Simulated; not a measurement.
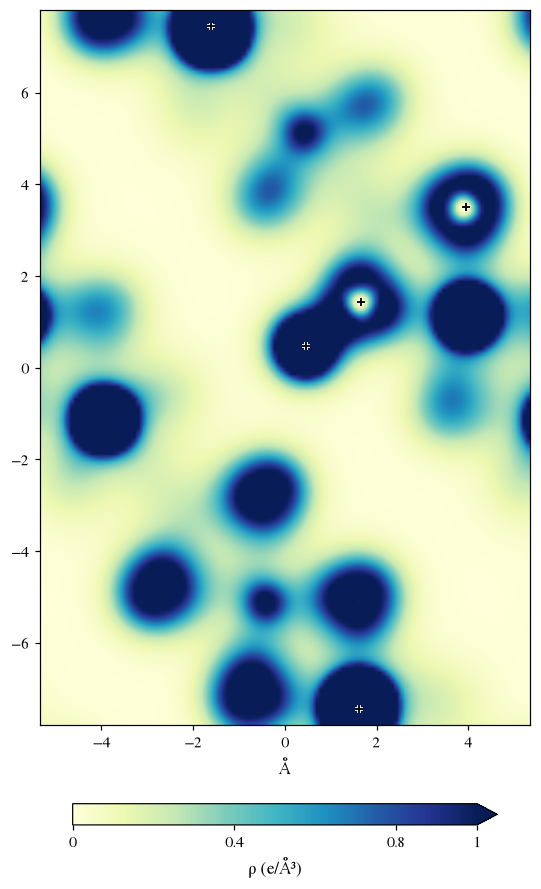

The valence charge density (pseudo) on a plane through atoms (crosses mark nuclei in the plane).

The calculation used DFT PBE, scalar-relativistic, plane waves, PAW.

Candidates:
A. W₁₃S₂₆N (cell with a defect), a = 10.00 Å, b = 10.00 Å, c = 10.00 Å, α = 70.19°, β = 70.19°, γ = 70.19°. Spin-polarised.
B. CoO, a = 3.20 Å, b = 3.20 Å, c = 15.40 Å, α = 90.00°, β = 90.00°, γ = 120.00°. Space group R3m; a structure from a database of computed crystals, not necessarily the ambient phase; spin-polarised.
C. CrSn₅S₁₂ (cell charge −1, with a compensating background) (cell with a defect), a = 7.41 Å, b = 7.77 Å, c = 9.37 Å, α = 110.98°, β = 90.00°, γ = 103.79°. Spin-polarised.

Question: Which system is this?

Answer: Candidate A: W₁₃S₂₆N on the (101̄) plane of the calculation cell, which holds W, S and N. S–N (1.54 Å): ρ at the midpoint is about 1.9 e/Å³.

Wall time of the runs: PBE single point (4 atoms), 4.6 min on one thread; PBE relaxation (2 runs, 18 to 40 atoms), 2.1 to 65 min each on 4 threads. They ran on Intel Xeon at 2.5 GHz (Skylake/Cascade Lake). This isn't a like-for-like benchmark. The hosts were shared, and the program was a development build.
